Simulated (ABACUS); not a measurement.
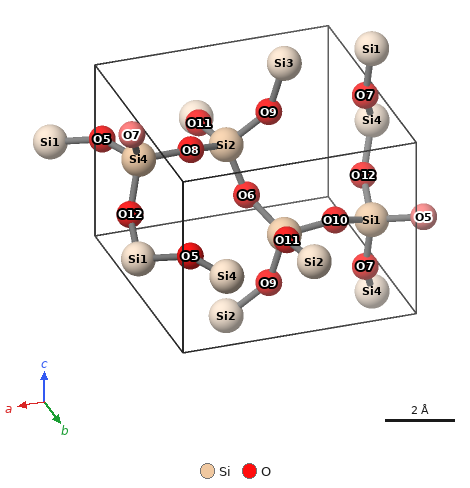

*The structure (ball-and-stick view of the cell of the calculation, seen at an oblique angle; neighbours outside the cell are drawn fainter; atoms are numbered from 1 in the order of the input).*

Near neighbours in the crystal (not all of them lie inside the picture): Si has 4 O at 1.63 Å; O has 2 Si at 1.63 Å.

## Single-point calculation at one volume of an equation of state, with input and output: SiO2 (part 1 of 2)

The run: single-point calculation at one volume of an equation of state of SiO2 (Ama2, 12 atoms in the cell). Method and program: Kohn-Sham DFT of a periodic cell, PBE, PseudoDojo NC SR 0.4.1 PBE standard, no spin polarisation (ABACUS 3.10.1).

The structure derives from a Materials Project entry. It belongs to a series of runs on one base structure; here: volume scaled by 1.04.

Input:
```
INPUT_PARAMETERS
suffix              SiO2
calculation         scf
basis_type          lcao
pseudo_dir          ./
orbital_dir         ./
symmetry            1
dft_functional      pbe
ecutwfc             100
pseudo_rcut         7
nspin               1
nbands              39
ks_solver           genelpa
smearing_method     fd
smearing_sigma      0.00367493
scf_thr             1e-07
scf_nmax            100
mixing_type         broyden
mixing_beta         0.7
cal_force           1
cal_stress          1
out_mul             1
```

File STRU:
```
ATOMIC_SPECIES
Si 28.0850 Si.upf
O 15.9990 O.upf

NUMERICAL_ORBITAL
Si_confined-atom_7au_1s1p.orb
O_confined-atom_6au_1s1p.orb

LATTICE_CONSTANT
1.8897261246

LATTICE_VECTORS
8.3859812054 0.0000000000 0.0000000000
0.0000000000 4.4622964319 2.5136640857
0.0000000000 -4.4622964319 2.5136640857

ATOMIC_POSITIONS
Direct

Si
0.0
4
0.0626709400 0.6597634300 0.3313265200 1 1 1
0.5626709400 0.3313265200 0.6597634300 1 1 1
0.4373290600 0.6597634300 0.3313265200 1 1 1
0.9373290600 0.3313265200 0.6597634300 1 1 1

O
0.0
8
0.9566802700 0.9680721200 0.5346744700 1 1 1
0.5000000000 0.3965832200 0.3965832200 1 1 1
0.0433197300 0.5346744700 0.9680721200 1 1 1
0.7500000000 0.4263874800 0.7387680100 1 1 1
0.4566802700 0.5346744700 0.9680721200 1 1 1
0.2500000000 0.7387680100 0.4263874800 1 1 1
0.5433197300 0.9680721200 0.5346744700 1 1 1
0.0000000000 0.3965832200 0.3965832200 1 1 1
```

File KPT:
```
K_POINTS
0
Gamma
4 6 6 0 0 0
```

Machine: 4 threads of Intel Xeon (Granite Rapids), 32 GiB of memory available, shared host.

Launch command:
```bash
OMP_NUM_THREADS=1 mpirun -np 4 abacus > log
```

Log:
```
ABACUS v3.10.1

               Atomic-orbital Based Ab-initio Computation at UStc

 ------------------------------------------------------------------------------------

 READING GENERAL INFORMATION
                           global_out_dir = OUT.SiO2/
                           global_in_card = INPUT
                               pseudo_dir = ./
                              orbital_dir = ./
                                    DSIZE = 4
                                    GSIZE = 1

 READING UNITCELL INFORMATION
                                    ntype = 2
                  lattice constant (Bohr) = 1.88973
              lattice constant (Angstrom) = 1

 READING ATOM TYPE 1
                               atom label = Si
                      L=0, number of zeta = 1
                      L=1, number of zeta = 1
             number of atom for this type = 4

 READING ATOM TYPE 2
                               atom label = O
                      L=0, number of zeta = 1
                      L=1, number of zeta = 1
             number of atom for this type = 8

                        TOTAL ATOM NUMBER = 12
DIRECT COORDINATES
    atom                   x                   y                   z     mag                  vx                  vy                  vz
taud_Si1            0.0626709400        0.6597634300        0.3313265200  0.0000        0.0000000000        0.0000000000        0.0000000000
taud_Si2            0.5626709400        0.3313265200        0.6597634300  0.0000        0.0000000000        0.0000000000        0.0000000000
taud_Si3            0.4373290600        0.6597634300        0.3313265200  0.0000        0.0000000000        0.0000000000        0.0000000000
taud_Si4            0.9373290600        0.3313265200        0.6597634300  0.0000        0.0000000000        0.0000000000        0.0000000000
taud_O1            0.9566802700        0.9680721200        0.5346744700  0.0000        0.0000000000        0.0000000000        0.0000000000
taud_O2            0.5000000000        0.3965832200        0.3965832200  0.0000        0.0000000000        0.0000000000        0.0000000000
taud_O3            0.0433197300        0.5346744700        0.9680721200  0.0000        0.0000000000        0.0000000000        0.0000000000
taud_O4            0.7500000000        0.4263874800        0.7387680100  0.0000        0.0000000000        0.0000000000        0.0000000000
taud_O5            0.4566802700        0.5346744700        0.9680721200  0.0000        0.0000000000        0.0000000000        0.0000000000
taud_O6            0.2500000000        0.7387680100        0.4263874800  0.0000        0.0000000000        0.0000000000        0.0000000000
taud_O7            0.5433197300        0.9680721200        0.5346744700  0.0000        0.0000000000        0.0000000000        0.0000000000
taud_O8            0.0000000000        0.3965832200        0.3965832200  0.0000        0.0000000000        0.0000000000        0.0000000000

                          Volume (Bohr^3) = 1269.54
                             Volume (A^3) = 188.126

 Lattice vectors: (Cartesian coordinate: in unit of a_0)
             +8.38598                  +0                  +0
                   +0             +4.4623            +2.51366
                   +0             -4.4623            +2.51366
 Reciprocal vectors: (Cartesian coordinate: in unit of 2 pi/a_0)
            +0.119247                  -0                  -0
                   -0            +0.11205           +0.198913
                   +0            -0.11205           +0.198913
 The esolver type has been set to : ksdft_lcao

                PAO radial cut off (Bohr) = 7

 Read in pseudopotential file is Si.upf
                     pseudopotential type = NC
          exchange-correlation functional = PBE
                 nonlocal core correction = 1
                        valence electrons = 4
                                     lmax = 2
                           number of zeta = 2
                     number of projectors = 6
                           L of projector = 0
                           L of projector = 0
                           L of projector = 1
                           L of projector = 1
                           L of projector = 2
                           L of projector = 2
                PAO radial cut off (Bohr) = 7

 Read in pseudopotential file is O.upf
                     pseudopotential type = NC
          exchange-correlation functional = PBE
                 nonlocal core correction = 1
                        valence electrons = 6
                                     lmax = 2
                           number of zeta = 2
                     number of projectors = 5
                           L of projector = 0
                           L of projector = 0
                           L of projector = 1
                           L of projector = 1
                           L of projector = 2
     initial pseudo atomic orbital number = 48

 SETUP THE ELECTRONS NUMBER
            electron number of element Si = 4
      total electron number of element Si = 16
             electron number of element O = 6
       total electron number of element O = 48
            AUTOSET number of electrons:  = 64
                           occupied bands = 32
                                   NLOCAL = 48
                                   NBANDS = 39
                                   NBANDS = 39
                                   NLOCAL = 48

 SETUP THE PLANE WAVE BASIS
 energy cutoff for charge/potential (unit:Ry) = 400
            fft grid for charge/potential = [ 108, 64, 64 ]
                        fft grid division = [ 4, 4, 4 ]
        big fft grid for charge/potential = [ 27, 16, 16 ]
                                     nbxx = 1728
                                     nrxx = 110592

 SETUP PLANE WAVES FOR CHARGE/POTENTIAL
                    number of plane waves = 171567
                         number of sticks = 4889

 PARALLEL PW FOR CHARGE/POTENTIAL
     PROC   COLUMNS(POT)             PW
        1           1222          42892
        2           1223          42892
        3           1222          42892
        4           1222          42891
 --------------- sum -------------------
        4           4889         171567
                            number of |g| = 20141
                                  max |g| = 36.1823
                                  min |g| = 0.0142198

----------- Double Check Mixing Parameters Begin ------------
mixing_type: broyden
mixing_beta: 0.7
mixing_gg0: 1
mixing_gg0_min: 0.1
mixing_ndim: 8
----------- Double Check Mixing Parameters End ------------

 LATTICE VECTORS: (CARTESIAN COORDINATE: IN UNIT OF A0)
             +8.38598                  +0                  +0
                   +0             +4.4623            +2.51366
                   +0             -4.4623            +2.51366
                       right hand lattice = 1
                                   NORM_A = 8.38598
                                   NORM_B = 5.12158
                                   NORM_C = 5.12158
                           ALPHA (DEGREE) = 121.214
                           BETA  (DEGREE) = 90
                           GAMMA (DEGREE) = 90

 The lattice vectors have been changed (STRU_SIMPLE.cif)

(for optimal symmetric configuration:)
                             BRAVAIS TYPE = 11
                     BRAVAIS LATTICE NAME = 11. Orthorhombic C (base-centered)
                                    ibrav = 11
                                    IBRAV = 11
                                  BRAVAIS = BASE CENTERED ORTHORHOMBIC CELL
                       LATTICE CONSTANT A = 5.02733
                                B/A RATIO = 1.77522
                                C/A RATIO = 1.66808
Original cell was already a primitive cell.
                        ROTATION MATRICES = 8
              PURE POINT GROUP OPERATIONS = 2
                   SPACE GROUP OPERATIONS = 4
                                       C2 = 1
                                       C3 = 0
                                       C4 = 0
                                       C6 = 0
                                       S1 = 0
                                       S3 = 0
                                       S4 = 0
                                       S6 = 0
                              POINT GROUP = C_2
                                       C2 = 1
                                       C3 = 0
                                       C4 = 0
                                       C6 = 0
                                       S1 = 2
                                       S3 = 0
                                       S4 = 0
                                       S6 = 0
               POINT GROUP IN SPACE GROUP = C_2v

 SETUP K-POINTS
                                    nspin = 1
                   Input type of k points = Monkhorst-Pack(Gamma)
                                   nkstot = 144
                       right hand lattice = 1
(for reciprocal lattice: )
                             BRAVAIS TYPE = 11
                     BRAVAIS LATTICE NAME = 11. Orthorhombic C (base-centered)
                                    ibrav = 11
                       right hand lattice = 1
(for k-lattice: )
                             BRAVAIS TYPE = 11
                     BRAVAIS LATTICE NAME = 11. Orthorhombic C (base-centered)
                                    ibrav = 11
                       right hand lattice = 1
                        ROTATION MATRICES = 8
                               nkstot_ibz = 39
K-POINTS REDUCTION ACCORDING TO SYMMETRY
     IBZ    DIRECT_X    DIRECT_Y    DIRECT_Z  WEIGHT  ibz2bz
       1  0.00000000  0.00000000  0.00000000  0.0069       0
       2  0.25000000  0.00000000  0.00000000  0.0139       1
       3  0.50000000  0.00000000  0.00000000  0.0069       2
       4  0.00000000  0.16666667  0.00000000  0.0278       4
       5  0.25000000  0.16666667  0.00000000  0.0556       5
       6  0.50000000  0.16666667  0.00000000  0.0278       6
       7  0.00000000  0.33333333  0.00000000  0.0278       8
       8  0.25000000  0.33333333  0.00000000  0.0556       9
       9  0.50000000  0.33333333  0.00000000  0.0278      10
      10  0.00000000  0.50000000  0.00000000  0.0139      12
      11  0.25000000  0.50000000  0.00000000  0.0278      13
      12  0.50000000  0.50000000  0.00000000  0.0139      14
      13  0.00000000  0.16666667  0.16666667  0.0139      28
      14  0.25000000  0.16666667  0.16666667  0.0278      29
      15  0.50000000  0.16666667  0.16666667  0.0139      30
      16  0.00000000  0.33333333  0.16666667  0.0278      32
      17  0.25000000  0.33333333  0.16666667  0.0556      33
      18  0.50000000  0.33333333  0.16666667  0.0278      34
      19  0.00000000  0.50000000  0.16666667  0.0278      36
      20  0.25000000  0.50000000  0.16666667  0.0556      37
      21  0.50000000  0.50000000  0.16666667  0.0278      38
      22  0.00000000 -0.16666667  0.33333333  0.0278      40
      23  0.25000000 -0.16666667  0.33333333  0.0556      41
      24  0.50000000  0.33333333 -0.16666667  0.0278      42
      25  0.00000000 -0.16666667  0.16666667  0.0139      44
      26  0.25000000 -0.16666667  0.16666667  0.0278      45
      27  0.50000000 -0.16666667  0.16666667  0.0139      46
      28  0.00000000  0.33333333  0.33333333  0.0139      56
      29  0.25000000  0.33333333  0.33333333  0.0278      57
      30  0.50000000  0.33333333  0.33333333  0.0139      58
[... 9 further k points ...]

                               nkstot now = 39
[... K-POINTS DIRECT COORDINATES: 39 rows ...]

           k-point number in this process = 39
       minimum distributed K point number = 39
[... stars of the k points ...]

[... K-POINTS CARTESIAN COORDINATES: 39 rows ...]

[... K-POINTS DIRECT COORDINATES: 39 rows ...]

 SETUP PLANE WAVES FOR WAVE FUNCTIONS
     energy cutoff for wavefunc (unit:Ry) = 100
              fft grid for wave functions = [ 108, 64, 64 ]
                    number of plane waves = 26197
                         number of sticks = 1401

 PARALLEL PW FOR WAVE FUNCTIONS
     PROC   COLUMNS(POT)             PW
        1            350           6549
        2            350           6549
        3            350           6549
        4            351           6550
 --------------- sum -------------------
        4           1401          26197

 SET NONLOCAL PSEUDOPOTENTIAL PROJECTORS
 SET NONLOCAL PSEUDOPOTENTIAL PROJECTORS
 max number of nonlocal projetors among all species is 6

 -------------------------------------------
 SELF-CONSISTENT
 -------------------------------------------

 SETUP SEARCHING RADIUS FOR PROGRAM TO SEARCH ADJACENT ATOMS
                  longest orb rcut (Bohr) = 7
   longest nonlocal projector rcut (Bohr) = 1.94
                     search radius (Bohr) = 17.9
              searching radius is (Bohr)) = 17.9
         searching radius unit is (Bohr)) = 1.89
                         PeriodicBoundary = 1
                        Radius(unit:lat0) = 9.46
                                   glayer = [ 3, 4, 4 ]
                             glayer_minus = [ 2, 3, 3 ]

Find the coordinate range of the input atom(unit:lat0).
                                  min_tau = [ -16.8, -28.7, -13.1 ]
                                  max_tau = [ 24.8, 28.7, 18.9 ]
                                BoxNumber = [ 5, 7, 7 ]

 SETUP EXTENDED REAL SPACE GRID FOR GRID INTEGRATION
                          real space grid = [ 108, 64, 64 ]
                 big cell numbers in grid = [ 27, 16, 16 ]
             meshcell numbers in big cell = [ 4, 4, 4 ]
                        extended fft grid = [ 12, 14, 14 ]
                dimension of extened grid = [ 52, 45, 45 ]
                            UnitCellTotal = 27
              Atom number in sub-FFT-grid = 12
    Local orbitals number in sub-FFT-grid = 48
                                ParaV.nnr = 4896
                                 init_chg = atomic

 LCAO ALGORITHM --------------- ION=   1  ELEC=   1--------------------------------

 Density error is 0.228446827379
----------------------------------------------------------
     Energy           Rydberg                 eV
----------------------------------------------------------
 E_KohnSham     -296.4187115873      -4032.9834714058
 E_Harris       -274.9427029371      -3740.7873834655
 E_Fermi        0.2899029687         3.9443322417
----------------------------------------------------------

 LCAO ALGORITHM --------------- ION=   1  ELEC=   2--------------------------------

 Density error is 0.0452997855204
----------------------------------------------------------
     Energy           Rydberg                 eV
----------------------------------------------------------
 E_KohnSham     -297.3369577473      -4045.4768513484
 E_Harris       -302.2857002064      -4112.8079467266
 E_Fermi        0.4365097566         5.9390199226
----------------------------------------------------------

 LCAO ALGORITHM --------------- ION=   1  ELEC=   3--------------------------------

 Density error is 0.0133444508282
----------------------------------------------------------
     Energy           Rydberg                 eV
----------------------------------------------------------
 E_KohnSham     -297.3567262401      -4045.7458154912
 E_Harris       -297.5728269623      -4048.6860166553
 E_Fermi        0.4015881966         5.4638877236
----------------------------------------------------------

 LCAO ALGORITHM --------------- ION=   1  ELEC=   4--------------------------------

 Density error is 0.0015551073366
----------------------------------------------------------
     Energy           Rydberg                 eV
----------------------------------------------------------
 E_KohnSham     -297.3567974934      -4045.7467849429
 E_Harris       -297.4989186787      -4047.6804428696
 E_Fermi        0.3977329676         5.4114346413
----------------------------------------------------------
```
